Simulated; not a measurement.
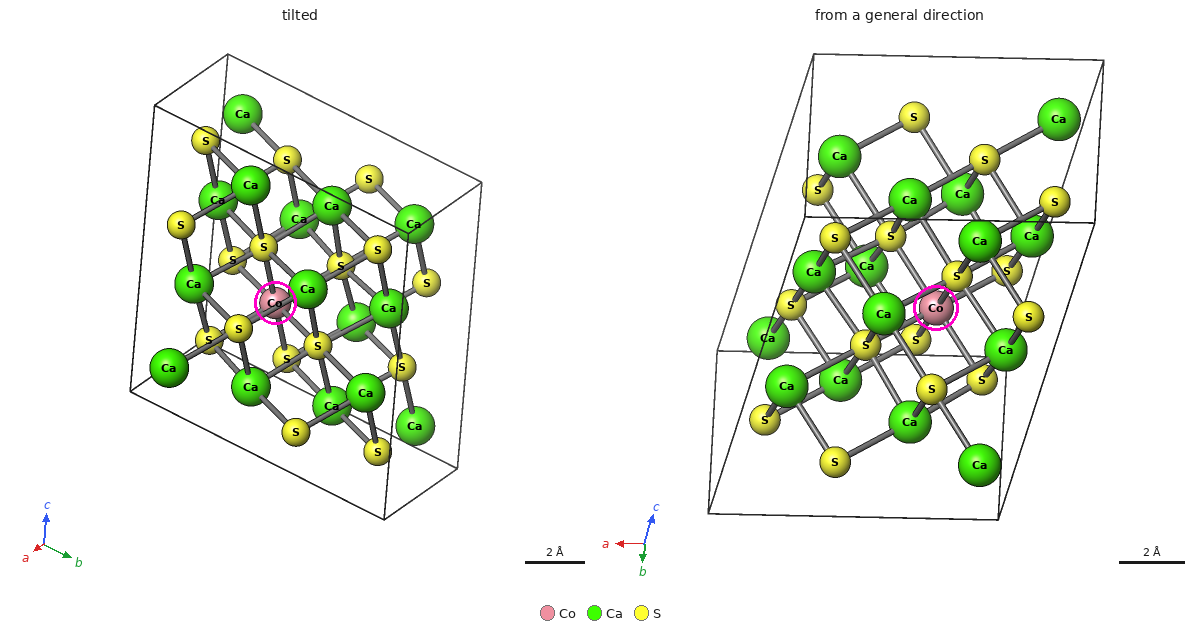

A ball-and-stick rendering, viewed slightly off an axis and from a general direction. The box is the supercell; atoms on or close to its faces, edges and corners are drawn wherever they repeat. The host is CaS, in a cell of 32 sites, and the cell is neutral. A ring marks the defect's site.

**What defect is present?**

Cobalt on a calcium site (a substitutional impurity). It is bonded to six S in an octahedral arrangement at about 2.7 Å.

Level of theory and settings: DFT PBE, scalar-relativistic, plane waves, PAW, plane waves up to 420 eV, k-grid 2×2×2, Gaussian smearing of 0.01 eV, collinear spins.

**Does the defect carry a magnetic moment?**

Yes, 3.0 μB in the cell.

The atoms were relaxed in the host's cell with DFT PBE, scalar-relativistic, plane waves, PAW.

The PBE relaxation behind this (32 atoms in its input) took 32 s of wall time on 4 threads of Arm Neoverse V1, with a peak memory of 2.2 GiB. The machine was shared, so the time is rough. The program was a development build.
